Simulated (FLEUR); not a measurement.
# TiAs: 7 runs along one coordinate

System: TiAs (P6₃/mmc, 4 atoms in the cell).
Method: Kohn-Sham DFT of a periodic cell, PBEsol, all-electron, no spin polarisation (FLEUR MaX-R8.1 (later development tree)).

The 7 runs differ only in the geometry, by an even scaling of the cell at fixed fractional positions. The structure derives from a Materials Project entry.

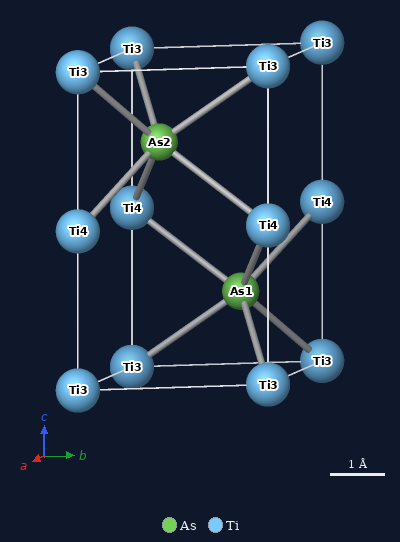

Figure 1. The structure of run 4 (ball-and-stick view of the cell of the calculation, seen slightly off an axis; atoms are numbered from 1 in the order of the input). An atom can appear more than once, as a periodic image.

## Input of run 4
```
<?xml version="1.0" encoding="UTF-8" standalone="no"?>
<fleurInput fleurInputVersion="0.39">
   <comment>
      TiAs                                                                                                
   </comment>
   <calculationSetup>
      <cutoffs Kmax="4.43" Gmax="13.7" GmaxXC="13.7" numbands="0"/>
      <scfLoop itmax="60" minDistance="0.00001" maxIterBroyd="15" imix="Anderson" alpha="0.05" precondParam="0.0" spinf="2.0" sdNocoIR="T"/>
      <coreElectrons ctail="T" frcor="F" kcrel="0" coretail_lmax="0"/>
      <xcFunctional name="PBEs" relativisticCorrections="F"/>
      <magnetism jspins="1"/>
      <soc l_soc="F" theta="0.0" phi="0.0" spav="F"/>
      <expertModes spex="0" secvar="F"/>
      <geometryOptimization l_f="T" forcealpha="1.0" forcemix="BFGS" epsdisp="0.0005" epsforce="0.0002"/>
      <ldaU l_linMix="F" mixParam="0.05" spinf="1.0"/>
   </calculationSetup>
   <cell>
      <bzIntegration valenceElectrons="66.0" mode="hist" fermiSmearingEnergy="0.00183747">
         <kPointListSelection listName="default-1"/>
         <!-- k-points included here -->
         <xi:include xmlns:xi="http://www.w3.org/2001/XInclude" href="kpts.xml"> </xi:include>
      </bzIntegration>
      <!-- symmetry operations included here -->
      <xi:include xmlns:xi="http://www.w3.org/2001/XInclude" href="sym.xml"> </xi:include>
      <bulkLattice scale="1.0">
         <bravaisMatrix>
            <row-1>    6.9545464663337597     0.0000000000000000     0.0000000000000000</row-1>
            <row-2>   -3.4772732331668799     6.0228139116534063     0.0000000000000000</row-2>
            <row-3>    0.0000000000000000     0.0000000000000000    11.3830809713799539</row-3>
         </bravaisMatrix>
      </bulkLattice>
   </cell>
   <atomSpecies>
      <species name="Arsenic (As)" element="As" atomicNumber="33">
         <mtSphere radius="2.21" gridPoints="753" logIncrement="0.016"/>
         <atomicCutoffs lmax="9" lnonsphr="9"/>
         <electronConfig flipSpins="F">
            <coreConfig>(1s1/2) (2s1/2) (2p1/2) (2p3/2) (3s1/2)</coreConfig>
            <valenceConfig>(3p1/2) (3p3/2) (4s1/2) (3d3/2) (3d5/2) (4p1/2) (4p3/2)</valenceConfig>
            <stateOccupation state="(4p1/2)" spinUp="0.500000" spinDown="0.500000"/>
            <stateOccupation state="(4p3/2)" spinUp="1.000000" spinDown="1.000000"/>
         </electronConfig>
         <energyParameters s="4" p="4" d="3" f="4"/>
         <lo type="SCLO" l="1" n="3" eDeriv="0"/>
         <lo type="SCLO" l="1" n="3" eDeriv="1"/>
         <lo type="HELO" l="2" n="4" eDeriv="0"/>
         <lo type="HELO" l="2" n="4" eDeriv="1"/>
         <lo type="SCLO" l="0" n="4" eDeriv="2"/>
         <lo type="SCLO" l="3" n="4" eDeriv="2"/>
      </species>
      <species name="Titanium (Ti)" element="Ti" atomicNumber="22">
         <mtSphere radius="2.21" gridPoints="753" logIncrement="0.016"/>
         <atomicCutoffs lmax="9" lnonsphr="9"/>
         <electronConfig flipSpins="F">
            <coreConfig>(1s1/2) (2s1/2) (2p1/2) (2p3/2)</coreConfig>
            <valenceConfig>(3s1/2) (3p1/2) (3p3/2) (4s1/2) (3d3/2) (3d5/2)</valenceConfig>
            <stateOccupation state="(3d3/2)" spinUp="0.400000" spinDown="0.400000"/>
            <stateOccupation state="(3d5/2)" spinUp="0.600000" spinDown="0.600000"/>
         </electronConfig>
         <energyParameters s="4" p="4" d="3" f="4"/>
         <lo type="SCLO" l="0" n="3" eDeriv="0"/>
         <lo type="SCLO" l="1" n="3" eDeriv="0"/>
         <lo type="SCLO" l="1" n="3" eDeriv="1"/>
         <lo type="SCLO" l="2" n="3" eDeriv="2"/>
         <lo type="SCLO" l="3" n="4" eDeriv="2"/>
      </species>
   </atomSpecies>
   <atomGroups>
      <atomGroup species="Arsenic (As)">
         <relPos label="                   1">1.000/3.000 -1.000/3.000 1.000/4.000</relPos>
         <relPos label="                   2">-1.000/3.000 1.000/3.000 -1.000/4.000</relPos>
         <force calculate="T" relaxXYZ="TTT"/>
      </atomGroup>
      <atomGroup species="Titanium (Ti)">
         <relPos label="                   3">.0000000000 .0000000000 .0000000000</relPos>
         <relPos label="                   4">.0000000000 .0000000000 1.000/2.000</relPos>
         <force calculate="T" relaxXYZ="TTT"/>
      </atomGroup>
   </atomGroups>
   <output dos="F" band="F" slice="F">
      <checks vchk="F" cdinf="F"/>
      <bandDOS minEnergy="-.5*Htr" maxEnergy="0.5*Htr" sigma="0.015" storeEVData="T"/>
      <vacuumDOS vacdos="F" integ="F" star="F" nstars="0" locx1="0.0" locy1="0.0" locx2="0.0" locy2="0.0" nstm="0" tworkf="0.0"/>
      <unfoldingBand unfoldBand="F" supercellX="1" supercellY="1" supercellZ="1"/>
      <plotting iplot="0" polar="F">
         <plot TwoD="T" vec1="  1.0  0.0  0.0" vec2="  0.0  1.0  0.0" vec3="  0.0  0.0  1.0" zero="  0.0  0.0  0.0" file="plot"/>
      </plotting>
      <chargeDensitySlicing numkpt="0" minEigenval="0.0" maxEigenval="0.0" nnne="0" pallst="F"/>
      <specialOutput eonly="F"/>
      <moessbauerParams electricFieldGradient="T" isomerShift="T" coreHyperfine="T" valenceHyperfine="T"/>
      <magneticCircularDichroism mcd="F" energyLo="-10.0" energyUp="0.0"/>
   </output>
  <!-- We include the file relax.xml here to enable relaxations (see documentation) -->
  <xi:include xmlns:xi="http://www.w3.org/2001/XInclude" href="relax.xml"> <xi:fallback/> </xi:include>
</fleurInput>
```

Command:
```bash
inpgen -f crystal.txt -profile fastHighL; mpirun -n 4 fleur_MPI -pe_per_kpt 1
```

Run 2 has the same physical settings and fractional positions; its lattice vectors (Å) are:
```
   3.630449    0.000000    0.000000
  -1.815225    3.144061    0.000000
   0.000000    0.000000    5.942256
```

## Results, with one run withheld

| run | volume per atom (Å³) | free energy per atom, from the lowest run given (meV) |
| --- | --- | --- |
| 1 | 16.603 | 7.18 |
| 2 | 16.957 | ? |
| 3 | 17.310 | 0.00 |
| 4 | 17.663 | 5.20 |
| 5 | 18.017 | 15.41 |
| 6 | 18.370 | 30.16 |
| 7 | 18.723 | 48.97 |

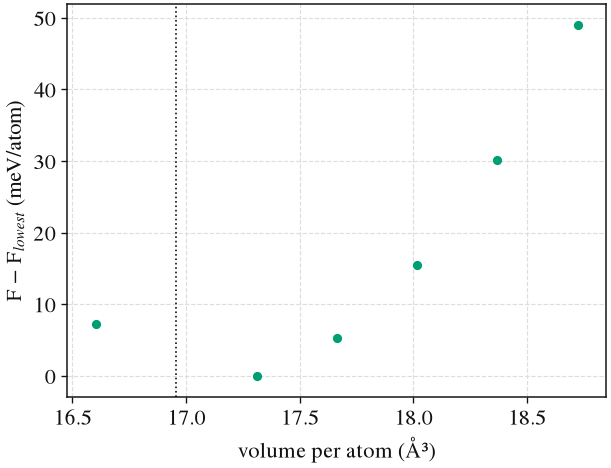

Figure 2. Free energy per atom of the runs given; the dotted line marks run 2.

Fit the runs given and predict run 2.

A cubic polynomial in V^(−2/3) (the Birch–Murnaghan form), fitted to the 6 runs given, misses them by at most 0.02 meV per atom. With x = V^(−2/3) − 0.14692 Å⁻², it reads F = 7.4363 − 4675.2 x + 6.8477e+05 x² + 5.7609e+05 x³ (meV per atom). At run 2 it gives 0.46 meV per atom, and the run itself gives 0.46. The fit has its minimum at 17.158 Å³ per atom, where V d²F/dV² gives 130 GPa. Cell shape and fractional positions are held, so this is the stiffness under even scaling; the relaxed bulk modulus wasn't computed.

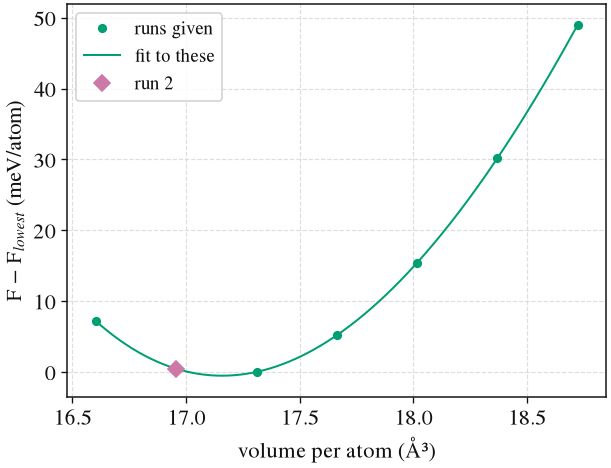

Figure 3. The fit and the withheld run.

## Output (run 2)
```
Welcome to FLEUR        (www.flapw.de)
      MaX-Release 8.1          (www.max-centre.eu)

 ========== k-point set info ==========
 Selected k-point list: default-1
 k-point list type: mesh
 8 x 8 x 5
 Number of k points: 30

 ------------Calculation Setup---------------------------
 Number of MPI-tasks      :            4
 Number of PE/node        :            4
 Number of OMP-threads    :            1
 Using exactly            1  PE per kpt
 k-points in parallel     :            4
 Using exactly            1  PE per kpt
 Using exactly            1  PE per kpt
 Using exactly            1  PE per kpt
 pe's per k-point         :            1
 No of k-point loops      :            7
 Info/Warning             : your k-point parallelism is not fully load-balanced
 Eigenvalue solver        :       lapack
 Number of basis functions:          855
 Approximate size of matrices (H+S) per k-point:         0.011 GB
 --------------------------------------------------------

 Iteration:     1   Distance:       7.62069873 me/bohr^3

 Iteration:     2   Distance:       6.83890050 me/bohr^3

 Iteration:     3   Distance:       3.66339362 me/bohr^3

 Iteration:     4   Distance:       2.71675609 me/bohr^3

 Iteration:     5   Distance:       1.56903228 me/bohr^3

 Iteration:     6   Distance:       0.94338467 me/bohr^3

 Iteration:     7   Distance:       0.29920414 me/bohr^3

 Iteration:     8   Distance:       0.06856506 me/bohr^3

 Iteration:     9   Distance:       0.05094057 me/bohr^3

 Iteration:    10   Distance:       0.00480064 me/bohr^3

 Iteration:    11   Distance:       0.00267558 me/bohr^3

 Iteration:    12   Distance:       0.00145772 me/bohr^3

 Iteration:    13   Distance:       0.00012307 me/bohr^3

 Iteration:    14   Distance:       0.00012569 me/bohr^3

 Iteration:    15   Distance:       0.00006230 me/bohr^3

 Iteration:    16   Distance:       0.00005020 me/bohr^3

 Iteration:    17   Distance:       0.00001765 me/bohr^3

 Iteration:    18   Distance:       0.00000646 me/bohr^3

 ********************************************************************
 Run finished successfully
 Stop message:
   all done
 ********************************************************************
```

Wall-clock times with 4 atoms in the input: PBEsol equation of state (6 runs), 2.2 to 2.6 min each; PBEsol single point, 3.4 min. They ran on one thread of Arm Neoverse V2. Launch command: `inpgen -f crystal.txt -profile fastHighL; fleur_MPI`. This isn't a like-for-like benchmark. The hosts were shared, so the times are rough.
